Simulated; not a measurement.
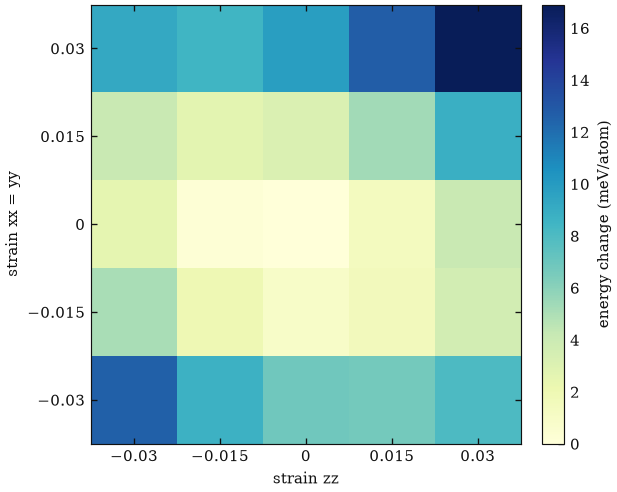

The picture above shows the map of the energy change over strain zz and strain xx = yy.

Calculation: biaxial strain in the xy plane and strain along z of a crystal, fractional coordinates fixed, by plane-wave density functional theory with PAW datasets, free energies less that of the undisturbed cell, pressure positive in compression. Level: PBEsol, no spin polarisation.

For which of these solids was it computed?
A. Ge, Ia-3 (No. 206), 20.9 Å³/atom
B. NaF, Fm-3m (No. 225), 12.5 Å³/atom
C. Ca, P6_3/mmc (No. 194), 44.7 Å³/atom

B, NaF: energy change from 0.00 meV/atom to 16.91 meV/atom. The others give: Ge, energy change from 0.00 meV/atom to 41.57 meV/atom; Ca, energy change from −18.62 meV/atom to 50.46 meV/atom.

For Ca, limits of the calculation: reference crystal is not relaxed.

For NaF, limits of the calculation: reference crystal is not relaxed.

Cost: 74 of the runs behind this (PBEsol single point; inputs of 2 to 8 atoms) took 0.62 to 13 s of wall time each (median 4.9 s), on 1 to 2 threads of various AMD EPYC and Arm Neoverse processors. The hosts were shared, and the program was a development build.
